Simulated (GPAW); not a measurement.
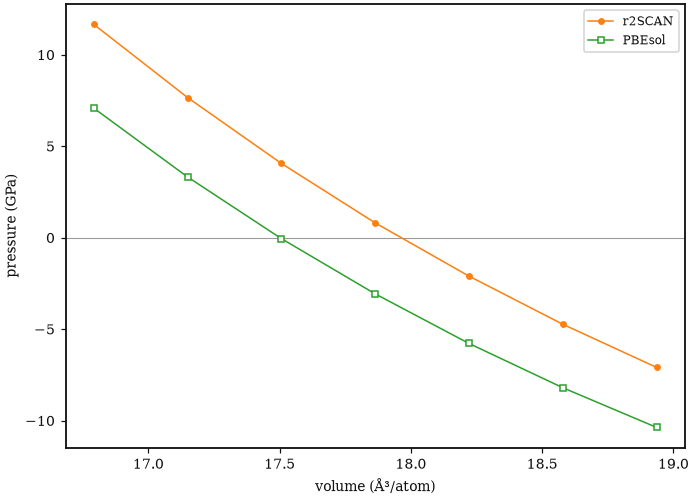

How it was computed, with GPAW 26.7.0: PAW DFT in plane waves, on a grid or in atomic orbitals, no spin polarisation; energies at scaled volumes of the given cell, shape and fractions fixed, counted from the fit's minimum, third-order Birch-Murnaghan fit. All runs: no spin polarisation.

- occupations: Fermi–Dirac
- smearing width: 0.05 eV
- wave cutoff: 600 eV

**Figure.** Pressure against volume, with one curve for each functional, for MoS₂ (space group P6_3/mmc).

Settings that differ: r2SCAN: k mesh 6×6×2, potentials GPAW-PAW-data-sets-(gpaw-data-1.2.1); PBEsol: k mesh 10×10×3, potentials PAW-data-sets-made-by gpaw-setup-for-the-functional.

The fitted equilibrium volumes, smallest first, are PBEsol 17.512, r2SCAN 17.974 Å³/atom. The fitted bulk moduli, smallest first, are r2SCAN 149.7, PBEsol 156.1 GPa. For r2SCAN, the pressure falls from 11.66 GPa at volume 16.79 Å³/atom to −7.09 GPa at 18.94 Å³/atom, and changes sign near 17.96 Å³/atom. For PBEsol, the pressure falls from 7.08 GPa at volume 16.79 Å³/atom to −10.37 GPa at 18.94 Å³/atom, and changes sign near 17.50 Å³/atom.

Note: the atomic fractions, and in a volume scan the shape, are frozen while scaling, which makes layered, chain and framework solids too stiff.

Wall-clock times with 6 atoms in the input: PBEsol equation of state, 3.9 min on 4 MPI ranks of Arm Neoverse V1; r2SCAN equation of state, 5.6 min on 4 MPI ranks of AMD EPYC 7R43 (Zen 3). The times give a sense of scale, and aren't a controlled comparison. The hosts were shared with other jobs, which can slow a run.
